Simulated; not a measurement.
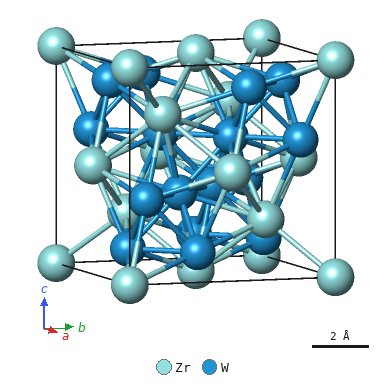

Drawn in the ball-and-stick manner and seen slightly off an axis. The parallelepiped is the conventional unit cell.

The composition is ZrW$_{2}$.

Q: To which structure type does it belong?

A: Cubic Laves phase (C15, MgCu₂ type).

Q: What does the coordination shell of W look like?

A: Six Zr and six W (about 3.2 Å to Zr, 2.8 Å to W).

Q: Describe the bonded network.

A: The bonds build a three-dimensional framework.

It derives from a structure as deposited in the Crystallography Open Database. The cell was then strained or its atoms displaced on purpose. The program was used for an electronic-structure calculation on it.

At this level of theory the cell isn't at rest (stretched, at -11 GPa), so its distances can differ from those at equilibrium, the more so the softer the solid.

The PBE single point behind this (6 atoms in its input) needed 12 s of wall time on one thread of Arm Neoverse V1. The host was shared with other jobs. The program was a development build.
